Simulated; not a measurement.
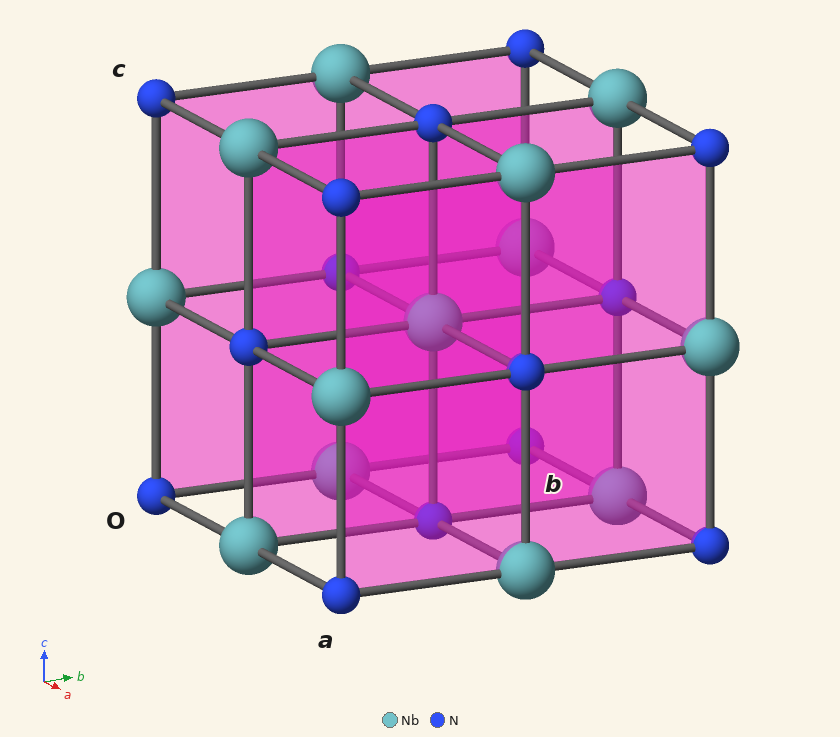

Crystal: NbN, coordinates from a relaxation with DFT PBE, scalar-relativistic, plane waves, PAW. Every member of one family of equally spaced planes, hx + ky + lz = a whole number, that cuts the unit cell is shaded (one member passes through the origin O). Geometry calculated from the standardised cell; symmetry tolerance 0.002 Å.

a = 4.422 Å, b = 4.422 Å, c = 4.422 Å, α = 90.00°, β = 90.00°, γ = 90.00°.

Index the planes.

Answer. (2 0 0); the opposite sign names the same planes. The member next to the origin meets the axes a at 1/2, b never, c never.

What is the spacing?

Answer. d = 2.211 Å.

Which atoms of the cell lie in these planes (within 0.03 Å)?

Answer. all 4 Nb, all 4 N.
